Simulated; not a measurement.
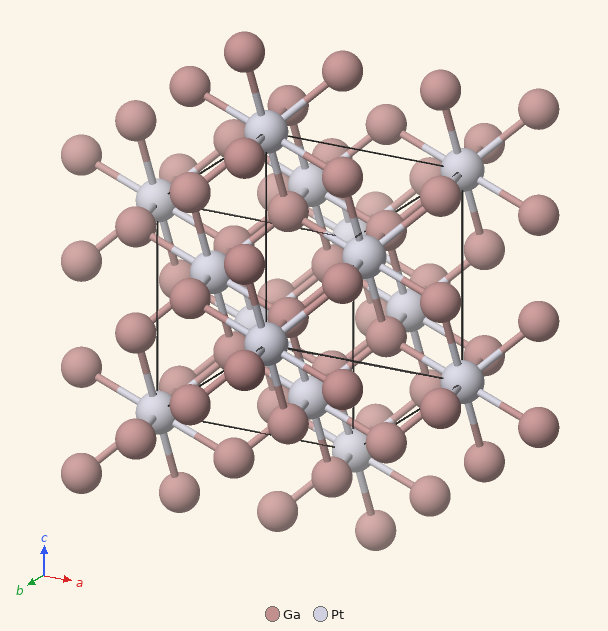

Drawn in the ball-and-stick manner and seen from a general direction. The drawn cell (a repeat of the simulation cell) is outlined; an atom on or near a face, edge or corner is repeated at each equivalent position. Bonded neighbours in the next cells are drawn too. Cell: a = 5.852 Å, b = 5.852 Å, c = 5.911 Å, α = 90.00°, β = 90.00°, γ = 90.00°.

In words:

Its composition is Ga₂Pt. Strictly the space group is I4/mmm (No. 139, within 0.01 Å). It is a distorted form of a face-centred cubic structure, space group Fm-3m (No. 225) within 0.25 Å: fluorite (CaF₂ type). The cell comprises 4 formula units: 8 Ga, 4 Pt. Each Ga atom is coordinated by four Pt in a tetrahedral arrangement at about 2.5 Å. The Pt atoms are each bonded to eight Ga in a cubic arrangement at about 2.5 Å. The bonds build a three-dimensional framework.

It goes back to a structure as deposited in the Crystallography Open Database. The cell was then strained or its atoms displaced on purpose. The program was used for an electronic-structure calculation on it.

Cost: the run behind this (3 atoms in its input) took 86 s of wall time on one thread of Arm Neoverse V1, with a peak memory of 1.2 GiB. The command was `dft run input.yaml --threads 1 --pin off --max-ram 4096MiB --backend cpu --events-out ev --progress --plain --runs-dir out`. The host was shared, so the time is rough. The program was a development build.
